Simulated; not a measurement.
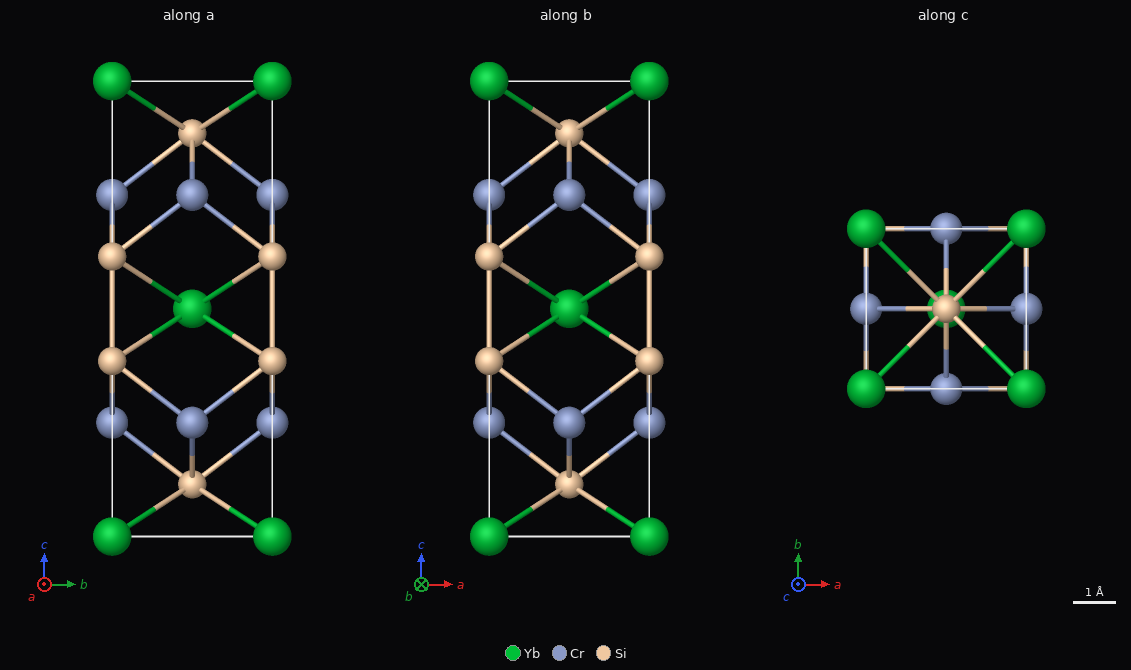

Drawn in the ball-and-stick manner and seen along the a axis, along the b axis and along the c axis. The conventional unit cell is outlined; an atom on or near a face, edge or corner is repeated at each equivalent position.

Size of the cell: a = 3.82 Å, b = 3.82 Å, c = 10.86 Å, α = 90.00°, β = 90.00°, γ = 90.00°.

Bond cut-offs: Cr–Si up to 3.03 Å, Si–Si up to 2.58 Å, Si–Yb up to 3.75 Å (cut-off distances).

The composition is YbCr2Si2.

**To which lattice type does it belong?**

Body-centred tetragonal.

**What space-group symmetry does the structure have?**

I4/mmm (No. 139), with Yb on 2a, Cr on 4d and Si on 4e.

**Which known structure type is this?**

ThCr₂Si₂ type.

**What kind of network do the bonds form?**

The bonds build a three-dimensional framework.

Provenance: a structure listed in the Materials Project. Earlier steps of the study may have refined or changed the cell and positions. It went into a calculation with the program.

A run of the calculation behind this (5 atoms in its input) took 39 min of wall time on one thread of Arm Neoverse N1, with a peak memory of 2.6 GiB. The host was shared with other jobs. The program was a development build.
